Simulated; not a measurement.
# ZrB: fixed spin moment, part 2 of 4

Aim: map the energy of ZrB against its total spin moment, held by a constraint, beside free and non-magnetic runs and runs in a field. Methods of the runs shown: PAW.

DFT r²SCAN; a database cell (COD). The steps go on from the part before.

### Step 4. Total moment held at 0 μB, PAW

input.yaml

```yaml
crystal:
  lattice:
    - [0.0, 2.325, 2.325]
    - [2.325, 0.0, 2.325]
    - [2.325, 2.325, 0.0]
  atoms:
    - { symbol: Zr, position: [0.0, 0.0, 0.0] }
    - { symbol: B, position: [0.5, 0.5, 0.5] }
magnetization:
  spin_polarized: true
  initial_magnetization: 0.0
  spin_locking: { lock_magnetization: hard }
kpoints:
  mp_grid: { grid: [12, 12, 12] }
scf:
  occupations: { method: fermi_dirac, width: 0.05 }
  lower_state_search: "off"
hamiltonian:
  xc: r2scan
  pseudopotentials: { kind: paw }
output:
  forces: true
  stress: true
  eigenvalues: true
```

The run is started by

```bash
$ dft run input.yaml --threads 1 --pin off --max-ram 3072MiB --backend cpu --events-out ev --progress --plain --runs-dir out
```

The log of the run, shortened:

```text
Warning: output.stress: scf.convergence.dr2_threshold = 1e-7 eV (the SCF's general default) is looser than the 2e-10 eV advised for a printed stress (1e-10 eV for each atom of the cell: 2). What an SCF threshold leaves in a stress goes as its square root, and in the free energy as the [...]
Pseudopotentials: kind: paw
Pseudopotential: Zr, paw, valence charge 12, recommended cutoff 500 eV (meta_gga)
Pseudopotential: B, paw, valence charge 3, recommended cutoff 500 eV (meta_gga)
Functional definition: r2SCAN
[...]
Crystal: 2 atoms, lattice volume = 25.136 Å³
[...]
Fermi energy:    14.548234 (↑ 14.548234, ↓ 14.548234) eV
[...]
--- Forces (eV/Å), atoms counted from 1 ---
  atom   1  Zr    -0.00000000     0.00000000     0.00000000
  atom   2  B      0.00000000    -0.00000000     0.00000000
[...]
--- Stress (GPa, compression-positive) ---
       36.712800       0.000000       0.000000
        0.000000      36.712800      -0.000000
        0.000000       0.000000      36.712800
  P = ⅓ Tr σ = 36.7128 GPa (367.128 kbar)
--- Band table (eV; the first three rows and the last of 144) ---
  k-point 0 ↑: bands = ["-33.8500", "-10.8829", "-10.8829", "-10.8829", "5.6397", "16.7295", "16.7295", "16.7295", "18.4196", "18.4196", "18.5573", "18.5573"]
[...]
```

Run time: 5.3 s. Hardware: 1 thread of Arm Neoverse N1, shared host; peak memory 0.37 GiB.

In short: total moment 0.00 μB; site moments Zr1 0.00, B2 0.00 μB; pressure 36.71 GPa; no gap.

### Step 5. Total moment held at 0.1 μB, PAW

Changes to input.yaml since step 4:

```diff
@@ -6,3 +6,3 @@
   atoms:
-    - { symbol: Zr, position: [0.0, 0.0, 0.0] }
+    - { symbol: Zr, position: [0.0, 0.0, 0.0], spin: 0.1 }
     - { symbol: B, position: [0.5, 0.5, 0.5] }
@@ -10,3 +10,3 @@
   spin_polarized: true
-  initial_magnetization: 0.0
+  initial_magnetization: 0.1
   spin_locking: { lock_magnetization: hard }
```

The run is started by

```bash
$ dft run input.yaml --threads 1 --pin off --max-ram 3072MiB --backend cpu --events-out ev --progress --plain --runs-dir out
```

The log of the run, shortened:

```text
Warning: This run holds its total moment fixed (magnetization.spin_locking.lock_magnetization: hard) and mixes its density by anderson or broyden (scf.mixing.algorithm, typed or taken by auto). Slabs with a fixed moment have converged under broyden above another state at the same moment, [...]
Warning: output.stress: scf.convergence.dr2_threshold = 1e-7 eV (the SCF's general default) is looser than the 2e-10 eV advised for a printed stress (1e-10 eV for each atom of the cell: 2). What an SCF threshold leaves in a stress goes as its square root, and in the free energy as the [...]
[... 2 set-up lines as earlier in the session ...]
[...]
Free energy (F): -4352.017198 eV
[...]
E sigma→0 (E₀):  -4352.013608 eV
Entropy (-TS):   -0.007179 eV (-3.590 meV/atom)
Fermi energy:    14.561344 (↑ 14.631789, ↓ 14.490898) eV
[...]
--- Forces (eV/Å), atoms counted from 1 ---
  atom   1  Zr    -0.00000000     0.00000000     0.00000000
  atom   2  B      0.00000000     0.00000000     0.00000000
[...]
--- Stress (GPa, compression-positive) ---
       36.670460       0.000000      -0.000000
       -0.000000      36.670460       0.000000
       -0.000000       0.000000      36.670460
  P = ⅓ Tr σ = 36.6705 GPa (366.705 kbar)
--- Band table (eV; the first three rows and the last of 144) ---
  k-point 0 ↑: bands = ["-33.8603", "-10.8958", "-10.8958", "-10.8958", "5.6032", "16.7148", "16.7148", "16.7148", "18.3816", "18.3816", "18.4960", "18.4960"]
[...]
```

It took 14 s on 1 thread of Arm Neoverse N1, shared host; peak memory 0.38 GiB.

In short: total moment 0.10 μB; site moments Zr1 0.02, B2 0.05 μB; pressure 36.67 GPa; no gap.

### Step 6. Total moment held at 0.2 μB, PAW

Changes to input.yaml since step 5:

```diff
@@ -6,3 +6,3 @@
   atoms:
-    - { symbol: Zr, position: [0.0, 0.0, 0.0], spin: 0.1 }
+    - { symbol: Zr, position: [0.0, 0.0, 0.0], spin: 0.2 }
     - { symbol: B, position: [0.5, 0.5, 0.5] }
@@ -10,3 +10,3 @@
   spin_polarized: true
-  initial_magnetization: 0.1
+  initial_magnetization: 0.2
   spin_locking: { lock_magnetization: hard }
@@ -24 +24,5 @@
   eigenvalues: true
+  write_density: true
+  write_potential: true
+  elf: true
+  volumetric_format: npy
```

The run is started by

```bash
$ dft run input.yaml --threads 1 --pin off --max-ram 3072MiB --backend cpu --events-out ev --progress --plain --runs-dir out
```

The log of the run, shortened:

```text
Warning: This run holds its total moment fixed (magnetization.spin_locking.lock_magnetization: hard) and mixes its density by anderson or broyden (scf.mixing.algorithm, typed or taken by auto). Slabs with a fixed moment have converged under broyden above another state at the same moment, [...]
Warning: output.stress: scf.convergence.dr2_threshold = 1e-7 eV (the SCF's general default) is looser than the 2e-10 eV advised for a printed stress (1e-10 eV for each atom of the cell: 2). What an SCF threshold leaves in a stress goes as its square root, and in the free energy as the [...]
[... 2 set-up lines as earlier in the session ...]
[...]
Free energy (F): -4352.006366 eV
[...]
E sigma→0 (E₀):  -4352.002717 eV
Entropy (-TS):   -0.007298 eV (-3.649 meV/atom)
Fermi energy:    14.572168 (↑ 14.720874, ↓ 14.423462) eV
[...]
--- Forces (eV/Å), atoms counted from 1 ---
  atom   1  Zr    -0.00000000     0.00000000    -0.00000000
  atom   2  B      0.00000000     0.00000000    -0.00000000
[...]
--- Stress (GPa, compression-positive) ---
       36.686324       0.000000      -0.000000
       -0.000000      36.686324      -0.000000
        0.000000      -0.000000      36.686324
  P = ⅓ Tr σ = 36.6863 GPa (366.863 kbar)
--- Band table (eV; the first three rows and the last of 144) ---
  k-point 0 ↑: bands = ["-33.8707", "-10.9092", "-10.9092", "-10.9092", "5.5687", "16.6990", "16.6990", "16.6990", "18.3438", "18.3438", "18.4400", "18.4400"]
[...]
```

Run time: 19 s. Hardware: 1 thread of Arm Neoverse N1, shared host; peak memory 0.39 GiB.

Result: total moment 0.20 μB; site moments Zr1 0.04, B2 0.09 μB; pressure 36.69 GPa; no gap.

The fields are shown in the conventional cell of this run's space group, carried over from its grid by interpolation.

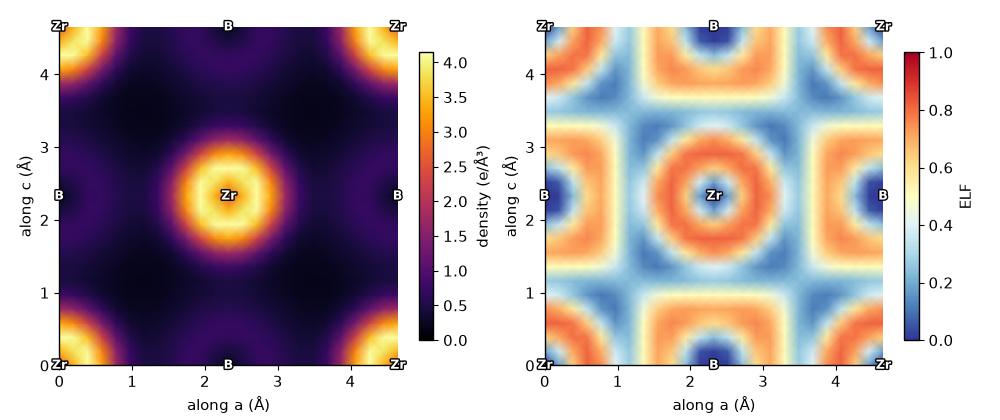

Density (left) and ELF (right) in a lattice plane of the grid's cell (edges 4.65 and 4.65 Å, at 0.000 of the third edge), which holds Zr and B. Only atoms in the plane are labelled. Both are smooth fields of the valence electrons: close to the nuclei they are not physical.

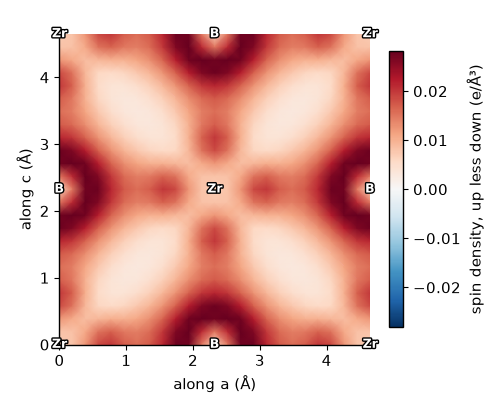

Spin density in a lattice plane of the grid's cell (edges 4.65 and 4.65 Å, at 0.000 of the third edge), which holds Zr and B.

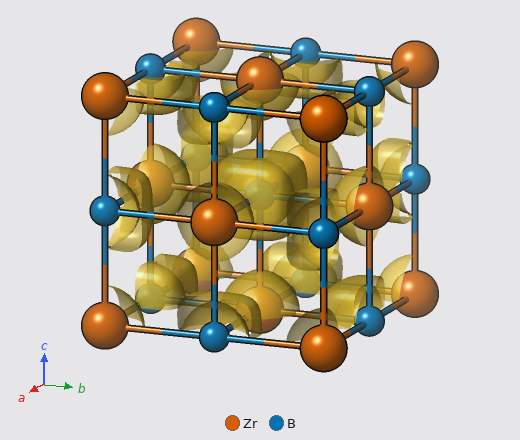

Surface of ELF = 0.71, drawn in one cell.

Maxima of ELF outside the ion cores: 0.77 beside B, off the lines to its neighbours, 0.8 Å from B.

### Step 7. Total moment held at 0.35 μB, PAW

input.yaml

```yaml
crystal:
  lattice:
    - [0.0, 2.325, 2.325]
    - [2.325, 0.0, 2.325]
    - [2.325, 2.325, 0.0]
  atoms:
    - { symbol: Zr, position: [0.0, 0.0, 0.0], spin: 0.35 }
    - { symbol: B, position: [0.5, 0.5, 0.5] }
magnetization:
  spin_polarized: true
  initial_magnetization: 0.35
  spin_locking: { lock_magnetization: hard }
kpoints:
  mp_grid: { grid: [12, 12, 12] }
scf:
  occupations: { method: fermi_dirac, width: 0.05 }
  lower_state_search: "off"
hamiltonian:
  xc: r2scan
  pseudopotentials: { kind: paw }
output:
  forces: true
  stress: true
  eigenvalues: true
```

The run is started by

```bash
$ dft run input.yaml --threads 1 --pin off --max-ram 3072MiB --backend cpu --events-out ev --progress --plain --runs-dir out
```

The log of the run, shortened:

```text
Warning: This run holds its total moment fixed (magnetization.spin_locking.lock_magnetization: hard) and mixes its density by anderson or broyden (scf.mixing.algorithm, typed or taken by auto). Slabs with a fixed moment have converged under broyden above another state at the same moment, [...]
Warning: output.stress: scf.convergence.dr2_threshold = 1e-7 eV (the SCF's general default) is looser than the 2e-10 eV advised for a printed stress (1e-10 eV for each atom of the cell: 2). What an SCF threshold leaves in a stress goes as its square root, and in the free energy as the [...]
[... 2 set-up lines as earlier in the session ...]
[...]
Free energy (F): -4351.975728 eV
[...]
E sigma→0 (E₀):  -4351.970564 eV
Entropy (-TS):   -0.010329 eV (-5.165 meV/atom)
Fermi energy:    14.610971 (↑ 14.857952, ↓ 14.363991) eV
[...]
--- Forces (eV/Å), atoms counted from 1 ---
  atom   1  Zr    -0.00000000     0.00000000     0.00000000
  atom   2  B      0.00000000    -0.00000000    -0.00000000
[...]
--- Stress (GPa, compression-positive) ---
       36.875670      -0.000000      -0.000000
        0.000000      36.875670      -0.000000
        0.000000      -0.000000      36.875670
  P = ⅓ Tr σ = 36.8757 GPa (368.757 kbar)
--- Band table (eV; the first three rows and the last of 144) ---
  k-point 0 ↑: bands = ["-33.8890", "-10.9313", "-10.9313", "-10.9313", "5.5146", "16.6608", "16.6608", "16.6608", "18.2982", "18.2982", "18.3698", "18.3698"]
[...]
```

It took 13 s on 1 thread of Arm Neoverse N1, shared host; peak memory 0.38 GiB.

Read from it: total moment 0.35 μB; site moments Zr1 0.08, B2 0.15 μB; pressure 36.88 GPa; no gap.

### Step 8. Total moment held at 0.5 μB, PAW

Changes to input.yaml since step 7:

```diff
@@ -6,3 +6,3 @@
   atoms:
-    - { symbol: Zr, position: [0.0, 0.0, 0.0], spin: 0.35 }
+    - { symbol: Zr, position: [0.0, 0.0, 0.0], spin: 0.5 }
     - { symbol: B, position: [0.5, 0.5, 0.5] }
@@ -10,3 +10,3 @@
   spin_polarized: true
-  initial_magnetization: 0.35
+  initial_magnetization: 0.5
   spin_locking: { lock_magnetization: hard }
```

The run is started by

```bash
$ dft run input.yaml --threads 1 --pin off --max-ram 3072MiB --backend cpu --events-out ev --progress --plain --runs-dir out
```

The log of the run, shortened:

```text
Warning: This run holds its total moment fixed (magnetization.spin_locking.lock_magnetization: hard) and mixes its density by anderson or broyden (scf.mixing.algorithm, typed or taken by auto). Slabs with a fixed moment have converged under broyden above another state at the same moment, [...]
Warning: output.stress: scf.convergence.dr2_threshold = 1e-7 eV (the SCF's general default) is looser than the 2e-10 eV advised for a printed stress (1e-10 eV for each atom of the cell: 2). What an SCF threshold leaves in a stress goes as its square root, and in the free energy as the [...]
[... 2 set-up lines as earlier in the session ...]
[...]
Free energy (F): -4351.933023 eV
[...]
E sigma→0 (E₀):  -4351.928106 eV
Entropy (-TS):   -0.009835 eV (-4.917 meV/atom)
Fermi energy:    14.676199 (↑ 15.013245, ↓ 14.339154) eV
[...]
--- Forces (eV/Å), atoms counted from 1 ---
  atom   1  Zr    -0.00000000    -0.00000000    -0.00000000
  atom   2  B      0.00000000    -0.00000000     0.00000000
[...]
--- Stress (GPa, compression-positive) ---
       37.293799      -0.000000       0.000000
        0.000000      37.293799       0.000000
        0.000000       0.000000      37.293799
  P = ⅓ Tr σ = 37.2938 GPa (372.938 kbar)
--- Band table (eV; the first three rows and the last of 144) ---
  k-point 0 ↑: bands = ["-33.9091", "-10.9545", "-10.9545", "-10.9545", "5.4622", "16.6303", "16.6303", "16.6303", "18.2476", "18.2476", "18.2937", "18.2937"]
[...]
```

Wall time 12 s (1 thread of Arm Neoverse N1, shared host); peak memory 0.38 GiB.

In short: total moment 0.50 μB; site moments Zr1 0.11, B2 0.21 μB; pressure 37.29 GPa; no gap.

### Step 9. Total moment held at 0.75 μB, PAW

Changes to input.yaml since step 8:

```diff
@@ -6,3 +6,3 @@
   atoms:
-    - { symbol: Zr, position: [0.0, 0.0, 0.0], spin: 0.5 }
+    - { symbol: Zr, position: [0.0, 0.0, 0.0], spin: 0.75 }
     - { symbol: B, position: [0.5, 0.5, 0.5] }
@@ -10,3 +10,3 @@
   spin_polarized: true
-  initial_magnetization: 0.5
+  initial_magnetization: 0.75
   spin_locking: { lock_magnetization: hard }
```

The run is started by

```bash
$ dft run input.yaml --threads 1 --pin off --max-ram 3072MiB --backend cpu --events-out ev --progress --plain --runs-dir out
```

The log of the run, shortened:

```text
Warning: This run holds its total moment fixed (magnetization.spin_locking.lock_magnetization: hard) and mixes its density by anderson or broyden (scf.mixing.algorithm, typed or taken by auto). Slabs with a fixed moment have converged under broyden above another state at the same moment, [...]
Warning: output.stress: scf.convergence.dr2_threshold = 1e-7 eV (the SCF's general default) is looser than the 2e-10 eV advised for a printed stress (1e-10 eV for each atom of the cell: 2). What an SCF threshold leaves in a stress goes as its square root, and in the free energy as the [...]
[... 2 set-up lines as earlier in the session ...]
[...]
Free energy (F): -4351.816425 eV
[...]
E sigma→0 (E₀):  -4351.811104 eV
Entropy (-TS):   -0.010642 eV (-5.321 meV/atom)
Fermi energy:    14.917413 (↑ 15.500159, ↓ 14.334666) eV
[...]
--- Forces (eV/Å), atoms counted from 1 ---
  atom   1  Zr    -0.00000000     0.00000000     0.00000000
  atom   2  B      0.00000000    -0.00000000     0.00000000
[...]
--- Stress (GPa, compression-positive) ---
       38.086525       0.000000       0.000000
       -0.000000      38.086525      -0.000000
        0.000000       0.000000      38.086525
  P = ⅓ Tr σ = 38.0865 GPa (380.865 kbar)
--- Band table (eV; the first three rows and the last of 144) ---
  k-point 0 ↑: bands = ["-33.9382", "-10.9895", "-10.9895", "-10.9895", "5.3739", "16.5843", "16.5843", "16.5843", "18.1574", "18.1574", "18.1574", "18.1648"]
[...]
```

Run time: 12 s. Hardware: 1 thread of Arm Neoverse N1, shared host; peak memory 0.38 GiB.

Read from it: total moment 0.75 μB; site moments Zr1 0.16, B2 0.32 μB; pressure 38.09 GPa; no gap.

(Part 2 of 4 ends here.)
